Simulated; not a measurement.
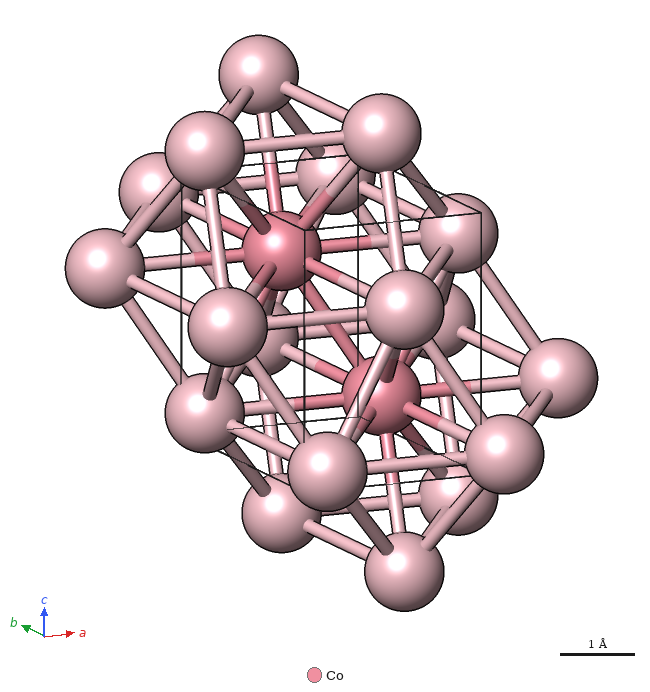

This ball-and-stick model is shown from a general direction. One conventional unit cell is framed, with atoms on its boundary repeated. Bonded neighbours in the next cells are drawn too, in fainter colours.

Edges and angles: a = 2.457 Å, b = 2.457 Å, c = 3.963 Å, α = 90.00°, β = 90.00°, γ = 120.00°.

Count the atoms in the cell.

Answer. 2 (cobalt), counting shared atoms by their share.

Which of the 230 space groups is it?

Answer. P6_3/mmc (No. 194), with Co on 2d.

To which structure type does it belong?

Answer. Hexagonal close-packed (Mg type).

What is the coordination of Co?

Answer. Twelve Co in an anticuboctahedral arrangement at about 2.4 Å.

How far does the bonding extend?

Answer. The bonds build a three-dimensional framework.

The model was built from a structure based on an entry of the Materials Project. The geometry comes from a coarse first relaxation with the program, DFT PBEsol, scalar-relativistic, plane waves, PAW.

Cost: a run of the PBEsol cell relaxation behind this (2 atoms in its input) took 2.2 min (wall time) on one thread of Intel Xeon at 2.5 GHz (Skylake/Cascade Lake), with a peak memory of 0.4 GiB. The host was shared, so the time is rough. The program was a development build.
